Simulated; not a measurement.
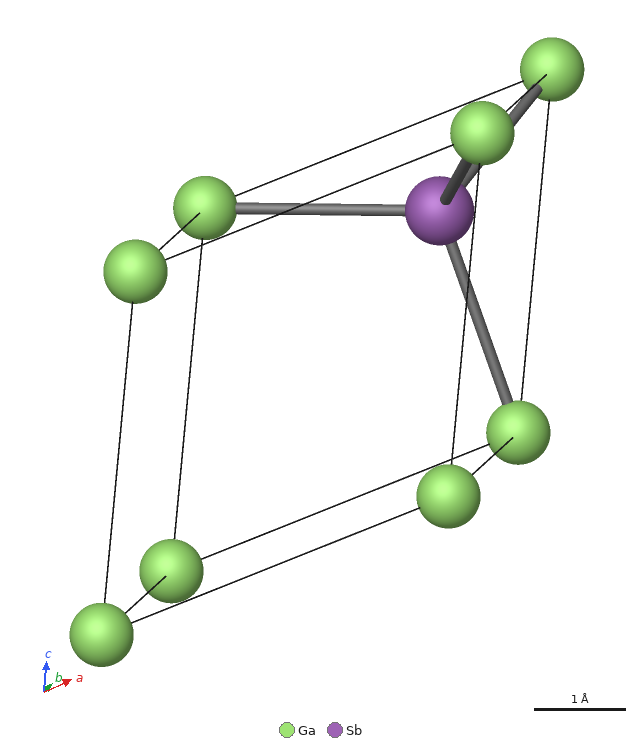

View slightly off an axis, drawn as a ball-and-stick model. The edges of the simulation cell are marked.

Full input:
```yaml
crystal:
  lattice:
    - [0.0, 3.059, 3.059]
    - [2.96723, 0.0, 3.059]
    - [2.96723, 3.059, 0.0]
  atoms:
    - { symbol: Ga, position: [0.0, 0.0, 0.0] }
    - { symbol: Sb, position: [0.75, 0.75, 0.75] }
basis:
  ecutwfc: 500
kpoints:
  mp_grid: { grid: [10, 10, 10] }
hamiltonian:
  xc: r2scan
scf:
  occupations: { method: gaussian, width: 0.05 }
output:
  forces: true
  stress: true
  eigenvalues: true
  write_density: true
  write_potential: true
  elf: true
  volumetric_format: npy
```
Run as:
```sh
dft run input.yaml --threads 1 --pin off --max-ram 2560MiB --backend cpu --events-out ev --progress --plain --runs-dir out
```

Setup: DFT r2SCAN, scalar-relativistic, plane waves, PAW; plane waves up to 500 eV, a 10×10×10 k-point grid, Gaussian smearing of 0.05 eV, no spin polarisation.

**Metal or not?**

A semiconductor at this level, with a gap of 0.57 eV on the k-mesh (the true edges may lie between mesh points, so the gap can be somewhat smaller).

**What is the pressure at this volume?**

The computed pressure is 2.2 GPa (compressed: it would expand). The stress isn't hydrostatic: its largest component is 3.1 GPa in size.

The model was built from a structure as deposited in the Crystallography Open Database. The cell was then strained or its atoms displaced on purpose. The program was used for an electronic-structure calculation on it.

The r2SCAN single point behind this (2 atoms in its input) took 57 s of wall time on one thread of Intel Xeon at 2.5 GHz (Skylake/Cascade Lake), with a peak memory of 0.56 GiB. The host was shared, and the program was a development build.
